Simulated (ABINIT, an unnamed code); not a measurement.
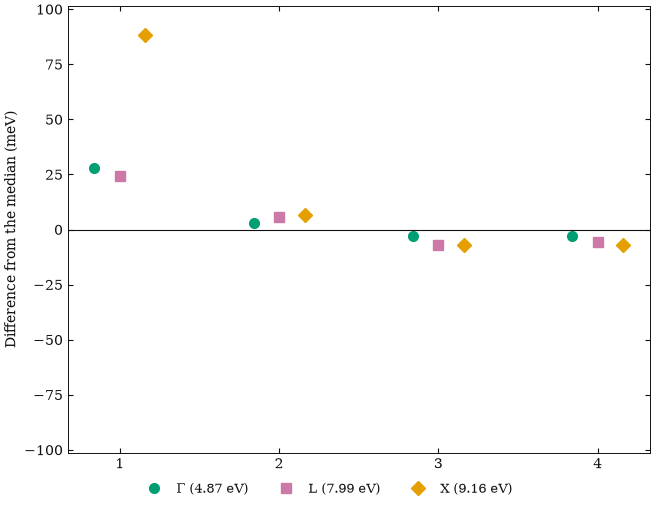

Lowest conduction level at each named k point, counted from the valence-band top at Γ, for rocksalt MgO, space group Fm-3m (No. 225), 2 atoms in the primitive cell; cubic a = 4.194 Å. Four runs by two programs used PBE (no spin polarisation, no spin-orbit coupling) on the same cell and 8×8×8 k mesh. The plot shows each result less the median of the plane-wave and all-electron runs, which the legend gives.

### The programs are ABINIT, the unnamed code, the unnamed code (PAW made for the crystal) and unnamed-code LAPW. Which number lies farthest out, and which program is it likely to be?

Number 1, off by +88 meV at X; it is ABINIT (plane waves). The numbers: 1 ABINIT; 2 the unnamed code; 3 unnamed-code LAPW; 4 the unnamed code (PAW made for the crystal).

The plane-wave and all-electron programs (unnamed code, ABINIT, the unnamed code (PAW made for the crystal) and unnamed-code LAPW) agree within 96 meV at these points.

| program | kind | valence electrons | Γ (eV) | L (eV) | X (eV) |
| --- | --- | --- | --- | --- | --- |
| ABINIT | plane waves | 16 | 4.895 | 8.019 | 9.245 |
| unnamed code | plane waves | 16 | 4.870 | 8.001 | 9.164 |
| unnamed-code LAPW | all-electron | – | 4.864 | 7.988 | 9.150 |
| unnamed code (PAW made for the crystal) | all-electron | – | 4.864 | 7.989 | 9.150 |

Settings. PseudoDojo NC SR PBE v0.5 standard, 1034 eV cutoff, Fermi-Dirac smearing of 0.05 eV (ABINIT 10.8.3 (patched build)). Unnamed-code PAW, 420 eV cutoff, fixed occupations (unnamed code). all-electron LAPW, Fermi-Dirac smearing of 0.05 eV (unnamed code). PAW data sets made for the crystal, Fermi-Dirac smearing of 0.05 eV (unnamed code).

LDA, GGA and most meta-GGA functionals understate gaps. The cell is a database's computed one.

Wall time of the runs: PBE single point in the unnamed code (2 atoms), 2.7 s on one thread of Intel Xeon Platinum 8488C (Sapphire Rapids); PBE phonon run in the unnamed code (2 runs), 17 to 19 s each on 1 to 2 threads of Arm Neoverse V1. The times give a sense of scale. The hosts were shared, and the unnamed code was a development build.
